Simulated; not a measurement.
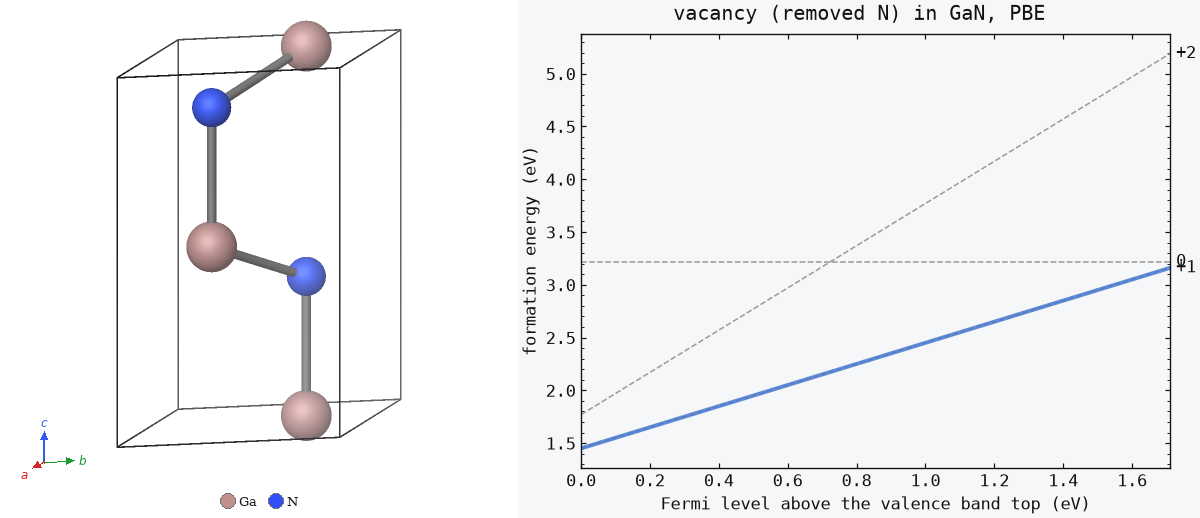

The plot gives the computed formation energy of each charge state against the Fermi level for vacancy (removed N) in GaN. The thick line follows the lowest charge state; the axis spans the host's computed gap. The cell is drawn beside the plot.

Cell as given: a = 3.218 Å, b = 3.218 Å, c = 5.243 Å, α = 90.00°, β = 90.00°, γ = 120.00°; 4 atoms.

How it was computed, with an electronic-structure code: charge states of a point defect in a periodic supercell, each relaxed, energies over the elements' standard states with the Fermi level at the host's valence band top, point-charge and potential alignment terms added, no band filling term, levels over that top; plane waves with PAW datasets; energies extrapolated to zero smearing. Level: PBE, allowed.

- host atoms in supercell: 16
- wave cutoff: 420 eV
- k mesh: 4×4×4
- occupations: Gaussian
- smearing width: 0.01 eV
- k shift: (0, 0, 0) (mesh steps)
- start displacement: 0 Å
- defect kind: vacancy
- removed element: N
- added element: none
- defect place: (0.6667, 0.3333, 0.8759) (fraction of the host cell vector)
- host gap: 1.71 eV
- static dielectric xx yy zz: (10.49, 10.49, 11.69)

At which Fermi levels does the stable charge change?

Answer. Of the charges run, +1 is the lowest at every Fermi level in the gap, so no transition level between them lies inside it.

Which charge is stable in p-type, intrinsic and n-type conditions?

Answer. Of the charges run, the lowest is +1 at the valence band top, +1 at mid-gap and +1 at the conduction band bottom, 1.71 eV higher.

What is the formation energy at mid-gap?

Answer. With the Fermi level at mid-gap the formation energy is 2.3 eV against the elements' standard states.

Caveats: a crossing between the sampled k points may be missed; bands overlap; charged cell in a neutralising background; coarse k mesh; fractional moment from partly filled bands; narrow smearing for a metal; potential alignment in doubt; small supercell; starting moments lost; symmetry that the supercell leaves at the site kept.

Wall time of the runs: PBE single point (16 atoms), 4.8 s on 4 threads of Arm Neoverse V2; PBE relaxation (3 runs, 15 atoms), 15 to 41 s each on 4 threads of Intel Xeon 6975P-C (Granite Rapids). Launch command of the longest: `dft run input.yaml --threads 4 --pin off --max-ram 10240MiB --backend cpu --events-out ev --progress --plain --runs-dir out`. The times give a sense of scale, and aren't a controlled comparison. The machines were shared, and the program was a development build.
